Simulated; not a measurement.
## Band-structure calculation, with input and output: AgO

The run: band-structure calculation of AgO (P2₁/c, 8 atoms in the cell). Method and program: DFT, PBE, plane waves, PAW, no spin polarisation.

The structure derives from a Materials Project entry. The geometry comes from this level: r2SCAN. Figures and captions count atoms from 1; the log counts them from 0 in places.

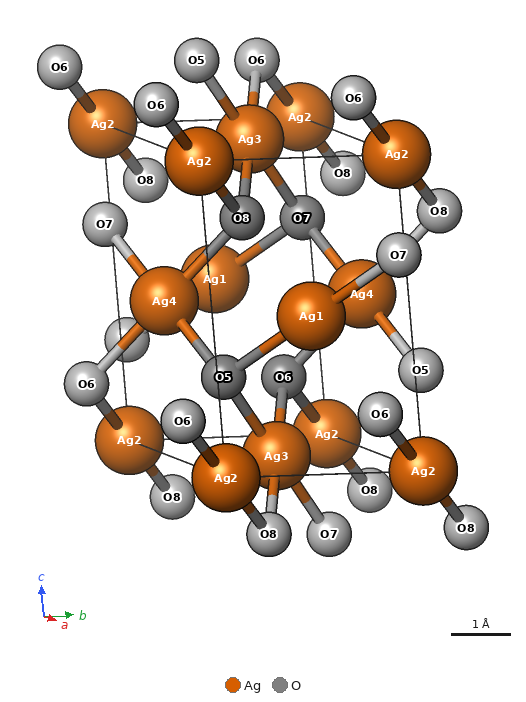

Fig. 1: The input geometry (ball-and-stick view of the cell of the calculation, seen slightly off an axis; neighbours outside the cell are drawn fainter; atoms are numbered from 1 in the order of the input). An atom can appear more than once, as a periodic image. Near neighbours in the periodic cell (some may lie outside the picture): Ag has 2 O at 2.13 Å; Ag has 4 O at 2.03 Å; O has 3 Ag at 2.03 to 2.13 Å.

## Input file
```yaml
crystal:
  lattice:
    - [5.7857229336, 0.0, 0.0173941221]
    - [0.0, 3.5351073186, 0.0]
    - [-1.6262812404, 0.0, 5.2867480453]
  atoms:
    - { symbol: Ag, position: [0.0, 0.5, 0.5] }
    - { symbol: Ag, position: [0.0, 0.0, 0.0] }
    - { symbol: Ag, position: [0.5, 0.5, 0.0] }
    - { symbol: Ag, position: [0.5, 0.0, 0.5] }
    - { symbol: O, position: [0.7071846495, 0.1690039032, 0.2796837917] }
    - { symbol: O, position: [0.2928153505, 0.6690039032, 0.2203162083] }
    - { symbol: O, position: [0.2928153505, 0.8309960968, 0.7203162083] }
    - { symbol: O, position: [0.7071846495, 0.3309960968, 0.7796837917] }
kpoints:
  mp_grid: { grid: [6, 8, 6] }
  band_path:
    path:
      - [0.0, 0.0, 0.0]
      - [0.0, 0.5, 0.0]
      - [3.111069674465e-19, 0.5, 0.5]
      - [3.111069674465e-19, 0.0, 0.5]
      - [0.0, 0.0, 0.0]
      - [-0.5, 0.0, 0.5]
      - [-0.5, 0.5, 0.5]
      - [0.0, 0.5, 0.0]
      - [-0.5, 0.5, 3.573083247033e-17]
      - [-0.5, 0.0, 3.573083247033e-17]
      - [0.0, 0.0, 0.0]
    npoints: 10
hamiltonian:
  xc: pbe
scf:
  occupations: { method: fermi_dirac, width: 0.02 }
  n_extra_bands: 6
output:
  forces: true
  stress: true
  eigenvalues: true
```

Run as:
```bash
dft run input.yaml --threads 4 --pin off --max-ram 5529MiB --backend cpu --events-out ev --progress --plain --runs-dir out
```

## Output
```
scf.n_extra_bands = 6 over 50 filled bands (N_el = 100.0): the run solves 56 bands
Engine: dft, x86_64-unknown-linux-gnu
Pseudopotentials: kind: paw
Pseudopotential: Ag, paw, valence charge 19, recommended cutoff 420 eV (normal), Ag.paw
Pseudopotential: O, paw, valence charge 6, recommended cutoff 420 eV (normal), O.paw
Functional definition: PBE
  parameter kappa = 0.804
  parameter beta = 0.06672455060314922
  exchange = pbe_x(kappa = kappa, mu = beta*pi^2/3)
  correlation = pbe_c(beta = beta)
Crystal: 8 atoms, lattice volume = 108.231 Å³
Basis set: ecut = 420 eV, 2105 PW (Γ), exchange–correlation on 80×48×80 points (8 copies of the dense FFT grid, shifted against one another)
Bands: 56, of which v1, the nominal top of the filled ones, is band 50 counted from 1 (49 counted from 0)
Symmetry: 4 space group operations
Space group: P21/c (ITA 14), of the structure as read, at distance tolerance 4.8e-5 Å
k-points: 100 of 288
Non-local potential: Ag, projectors of the file, l = 0: 3, l = 1: 2, l = 2: 2, l = 3: 1
Non-local potential: O, projectors of the file, l = 0: 2, l = 1: 2, l = 2: 1
PAW form: soft (Blöchl's): semilocal exchange-correlation on the pseudo side does not see the compensation charge
PAW one-centre angular grid: Ag, 590 points (default); XC on 64 Gauss nodes
PAW one-centre angular grid: O, 110 points (default); XC on 64 Gauss nodes
Initial density: superposition of atomic densities (neutral atoms: chi_scale 0, normalization atom), corrected by the library's trained network
Initial wavefunctions: pseudopotential atomic-orbital guess
Functional: x = pbe(κ = 0.804, μ = 0.2195149727645171), c = pbe(β = 0.06672455060314922)
SCF iter   1: F=—  HF=-32622.565677 eV  |F-HF|=—  |Δ(HF+E_count)|=         —  Δρ=1.05e-2  dr2=9.58e-2  ethr=1.77e-3  ⟨swp⟩=5.6  Hψ=17403  notcnv=0
preconditioner: auto → Resta (q_TF=auto, 2.693 Å⁻¹)  ε∞=11.8  [insulator: Δε(μ)=0.165 eV  Ē_g=8.943 eV  σ=0.020 eV  W_gap=0.96  n_scr=34 (ndim 8)  ℏωp=29.4 eV  f_vac=0.002  D(μ)=0.03/eV (n_scr^D=0)  ε∞_Penn≈11.8]
SCF iter   2: F=—  HF=-32622.555561 eV  |F-HF|=—  |Δ(HF+E_count)|=   1.01e-2  Δρ=4.30e-3  dr2=1.94e-2  ethr=9.58e-5  ⟨swp⟩=2.0  Hψ=7167  notcnv=0  defer=78
SCF iter   3: F=—  HF=-32622.552070 eV  |F-HF|=—  |Δ(HF+E_count)|=   3.49e-3  Δρ=8.09e-4  dr2=1.77e-3  ethr=1.94e-5  ⟨swp⟩=2.6  Hψ=7745  notcnv=0  defer=126
SCF iter   4: F=—  HF=-32622.551724 eV  |F-HF|=—  |Δ(HF+E_count)|=   3.46e-4  Δρ=2.62e-4  dr2=1.72e-4  ethr=1.77e-6  ⟨swp⟩=2.5  Hψ=7957  notcnv=0  defer=126
SCF iter   5: F=—  HF=-32622.551687 eV  |F-HF|=—  |Δ(HF+E_count)|=   3.70e-5  Δρ=6.88e-5  dr2=8.26e-6  ethr=1.72e-7  ⟨swp⟩=2.5  Hψ=8259  notcnv=0  defer=126
SCF iter   6: F=—  HF=-32622.551643 eV  |F-HF|=—  |Δ(HF+E_count)|=   4.46e-5  Δρ=3.11e-5  dr2=1.09e-6  ethr=8.26e-9  ⟨swp⟩=2.0  Hψ=8392  notcnv=0  defer=126
SCF iter   7: F=—  HF=-32622.551643 eV  |F-HF|=—  |Δ(HF+E_count)|=   6.72e-9  Δρ=9.90e-6  dr2=1.03e-7  ethr=1.09e-9  ⟨swp⟩=2.0  Hψ=9474  notcnv=0  defer=126
SCF iter   8: F=-32622.551643 eV  HF=-32622.551643 eV  |F-HF|=2.91e-10  |Δ(HF+E_count)|=   2.52e-8  Δρ=2.77e-6  dr2=9.14e-9  ethr=1.00e-10  ⟨swp⟩=7.7  Hψ=19267  notcnv=0
SCF 1 converged in 8 iterations: F = -32622.551643 eV  dr2 = 9.14e-9
  greatest PAW one-centre occupation: 1.001 electrons in one spin orbital (limit 2), on the Ag atom at site 3 (counted from 0), in its partial waves of l = 0
NSCF: frozen V_eff on 101 k-points
SCF converged after 8 iterations
Free energy (F): -32622.551643 eV
Harris-Foulkes:  -32622.551643 eV  (|F-HF|=2.91e-10)
Internal energy: -32622.551414 eV  (E = F + TS)
E sigma→0 (E₀):  -32622.551528 eV
Entropy (-TS):   -0.000229 eV (-0.029 meV/atom)
Fermi energy:    11.739402 eV
--- Per-component energies (eV) ---
  E_band       = -1231.027259
  E_kinetic    = 2794.952598
  E_local      = -11384.827652  (includes V_loc(G=0)·N_el)
  E_nonlocal   = 516.233455
  E_hartree    = 4965.375839
  E_xc         = -1028.684594
  E_vxc        = -1308.292723  (∫ρ·V_xc dr)
  E_paw        = -16234.956329  (= ΣΔE_a)
  E_vpaw       = -1779.854117  (= ΣTr[D̂ρ^β])
  E_aug_tail   = 0.010789  (compensation charges beyond the density's cutoff)
  E_ewald      = -12250.655519
  E_smearing   = -0.000229  (= −TS)
  E_closure    = -0.000000  (closes the sum)
  Σ components = -32622.551643   (vs F -32622.551643, Δ=0.00e0)
--- Forces (eV/Å), atoms counted from 1 ---
  atom   1  Ag     0.00000000     0.00000000     0.00000000
  atom   2  Ag     0.00000000     0.00000000     0.00000000
  atom   3  Ag     0.00000000     0.00000000     0.00000000
  atom   4  Ag    -0.00000000     0.00000000     0.00000000
  atom   5  O      0.17303518    -0.02455038     0.03020422
  atom   6  O     -0.17303518    -0.02455038    -0.03020422
  atom   7  O     -0.17303518     0.02455038    -0.03020422
  atom   8  O      0.17303518     0.02455038     0.03020422
  max |Σ_I F_I| component: 0.00e0 eV/Å
--- Stress (GPa, compression-positive) ---
        4.849101      -0.000000      -0.566633
       -0.000000       4.409533       0.000000
       -0.566634       0.000000       5.034961
  P = ⅓ Tr σ = 4.7645 GPa (47.645 kbar)
--- Band table (eV; the first three rows and the last of 100) ---
  k-point 0: bands = ["-80.4792", "-80.4775", "-78.7921", "-78.7906", "-44.1300", "-44.1240", "-44.1156", "-44.1022", "-43.5497", "-43.5443", "-42.3722", "-42.3721", "-42.2738", "-42.2694", "-42.2401", "-42.2317", "-6.9195", "-6.1872", "-5.9820", "-5.9182", "4.6488", "4.7232", "4.9194", "5.4293", "5.5721", "6.9434", "7.1702", "7.2962", "7.3857", "7.5782", "7.8263", "8.1176", "8.1925", "8.2127", "8.3096", "8.4984", "8.7005", "8.7932", "8.8983", "8.9080", "9.1432", "9.2025", "9.2606", "9.3494", "9.5086", "9.7912", "10.0881", "10.1935", "11.1570", "11.6931", "12.7405", "13.2456", "13.3156", "16.1249", "16.4487", "18.3641"]
  k-point 1: bands = ["-80.4791", "-80.4777", "-78.7920", "-78.7907", "-44.1281", "-44.1235", "-44.1162", "-44.1041", "-43.5493", "-43.5447", "-42.3721", "-42.3720", "-42.2733", "-42.2695", "-42.2399", "-42.2325", "-6.8605", "-6.1771", "-5.9958", "-5.9915", "4.7823", "4.8310", "5.0285", "5.4165", "5.6436", "6.9564", "6.9615", "7.2508", "7.3140", "7.4498", "7.5471", "7.9496", "8.0752", "8.1242", "8.3400", "8.5915", "8.6662", "8.7033", "8.9024", "9.1416", "9.1986", "9.2832", "9.4698", "9.5102", "9.6075", "9.7854", "10.0048", "10.1562", "11.2291", "11.5852", "12.5894", "13.0559", "13.5138", "16.1118", "16.4125", "18.9608"]
  k-point 2: bands = ["-80.4788", "-80.4780", "-78.7918", "-78.7910", "-44.1231", "-44.1219", "-44.1177", "-44.1091", "-43.5483", "-43.5457", "-42.3720", "-42.3719", "-42.2721", "-42.2699", "-42.2389", "-42.2346", "-6.6946", "-6.2150", "-6.1175", "-6.0330", "4.9263", "5.2389", "5.3600", "5.4130", "5.8909", "6.5774", "6.7861", "6.8545", "6.9851", "7.1679", "7.4937", "7.5719", "8.0698", "8.1632", "8.3248", "8.4375", "8.7059", "8.7842", "8.8358", "9.2070", "9.2120", "9.3486", "9.6580", "9.6624", "9.9658", "10.0468", "10.1500", "10.2436", "11.1874", "11.3157", "12.2876", "12.5397", "14.1519", "15.5507", "17.0749", "18.4832"]
  k-point 99: bands = ["-80.4782", "-80.4782", "-78.7912", "-78.7912", "-44.1267", "-44.1267", "-44.1108", "-44.1108", "-43.5504", "-43.5504", "-42.3740", "-42.3740", "-42.2746", "-42.2746", "-42.2363", "-42.2363", "-6.4283", "-6.4283", "-5.9375", "-5.9375", "4.6185", "4.6185", "5.1978", "5.1978", "6.1617", "6.1617", "7.2016", "7.2016", "7.4662", "7.4662", "7.9222", "7.9222", "8.3198", "8.3198", "8.4274", "8.4274", "8.7621", "8.7621", "8.9426", "8.9426", "9.0477", "9.0477", "9.1515", "9.1515", "9.3972", "9.3972", "10.1836", "10.1836", "11.6694", "11.6694", "12.8664", "12.8664", "16.4017", "16.4017", "17.6425", "17.6425"]
```

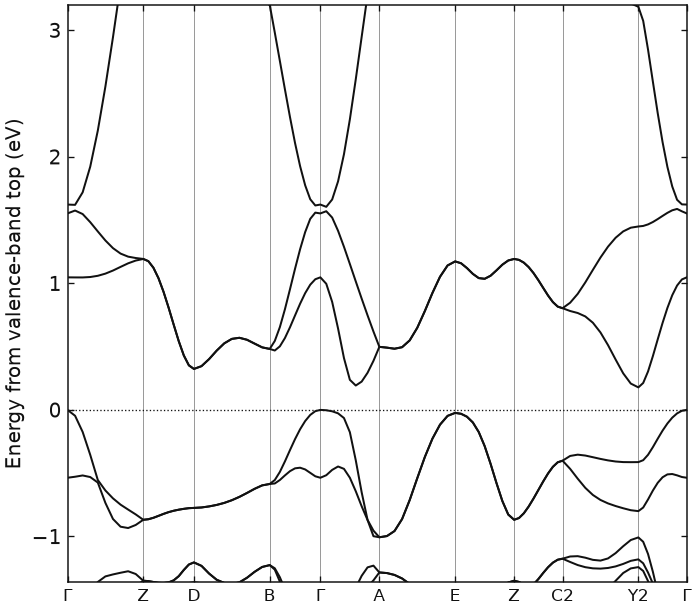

Fig. 2: Band structure along Γ–Z–D–B–Γ–A–E–Z–C2–Y2–Γ, with energies from the valence-band top. There is a gap of 0.18 eV on this path, indirect, from Γ to Y2.

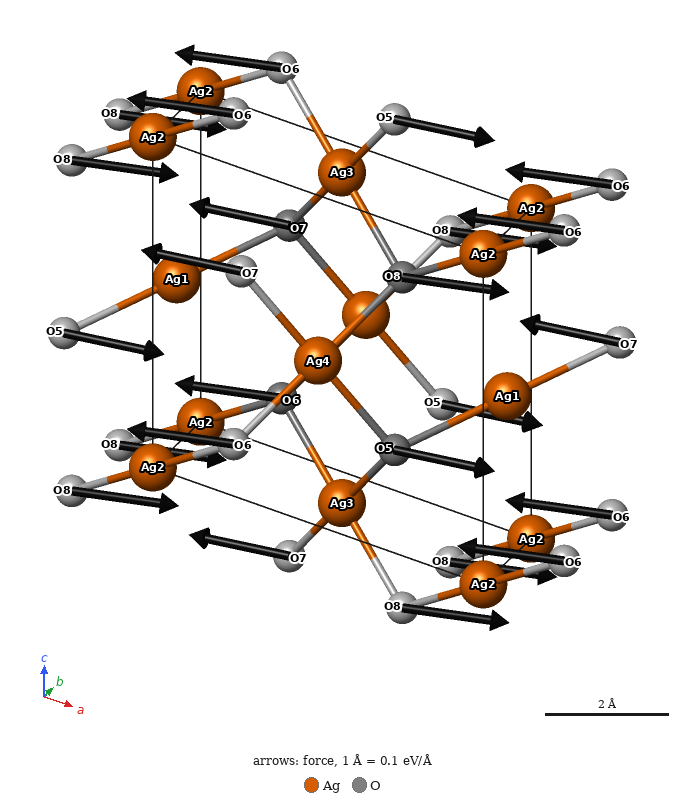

Fig. 3: Forces on the atoms as black arrows (ball-and-stick view of the cell of the calculation, seen slightly off an axis; neighbours outside the cell are drawn fainter; atoms are numbered from 1 in the order of the input). The largest act on all 4 O atoms (0.18 eV/Å). The geometry is not a stationary point of this energy.

## Key numbers

| quantity | value |
| --- | --- |
| outcome | converged |
| space group (tolerance 0.01 Å) | P2₁/c (14) |
| electrons treated | 100 |
| free energy | −32622.5516 eV |
| Fermi energy | 11.739 eV |
| band gap | 0.11 eV |
| pressure | 4.76 GPa |
| largest force (length of the vector) | 0.177 eV/Å |
| hardware | 4 threads of AMD EPYC (Zen 5), 32 GiB of memory available, shared host |
| wall time | 3.9 s (CPU time 15 s) |
| peak memory | 0.77 GiB |
